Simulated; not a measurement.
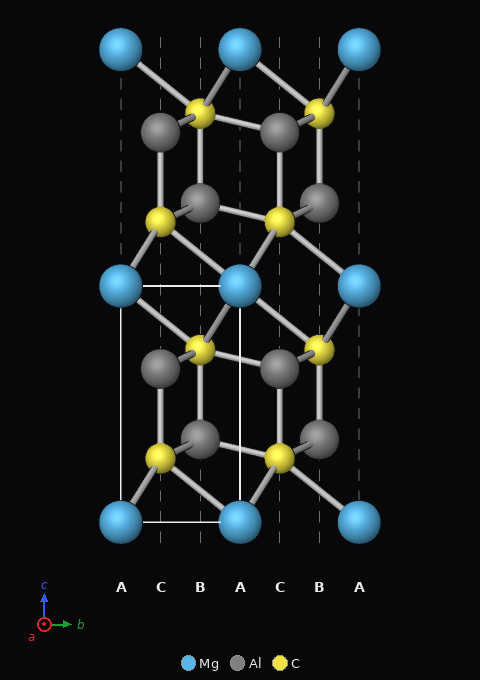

The picture looks along a close-packed row of the hexagonal mesh; c points upwards. The dashed lines mark the three columns A (0, 0), B (1/3, 2/3) and C (2/3, 1/3). The sequence starts with the first layer at or above the cell's origin.

System MgAl2C2 (space group P-3m1, No. 164); source of the atomic positions: the geometry relaxed with the program, DFT PBE, scalar-relativistic, plane waves, PAW.

Question: List the layers of one repeat.

Answer: Mg(A) – C(C) – Al(B) – Al(C) – C(B) (five layers in 5.82 Å).

Question: How are the C layers alone stacked?

Answer: C layers alone: CB, the hexagonal close-packed type.

Question: Which positions between or in the C layers do the other atoms fill?

Answer: Al: two tetrahedral sites; Mg: one octahedral site (per hexagonal cell).

Heights of the layers:

```
layer  atoms (column)  height (Å)  to next (Å)
    1           Mg(A)        0.00         1.57
    2            C(C)        1.57         0.47
    3           Al(B)        2.04         1.75
    4           Al(C)        3.79         0.47
    5            C(B)        4.25         1.57
```

The PBE cell relaxation behind this (5 atoms in its input) took 6 s on 4 threads of Arm Neoverse V1, with a peak memory of 0.41 GiB. Launch command: `dft run input.yaml --threads 4 --pin off --max-ram 9216MiB --backend cpu --events-out ev --progress --plain --runs-dir out`. The host was shared, so the time is rough. The program was a development build.
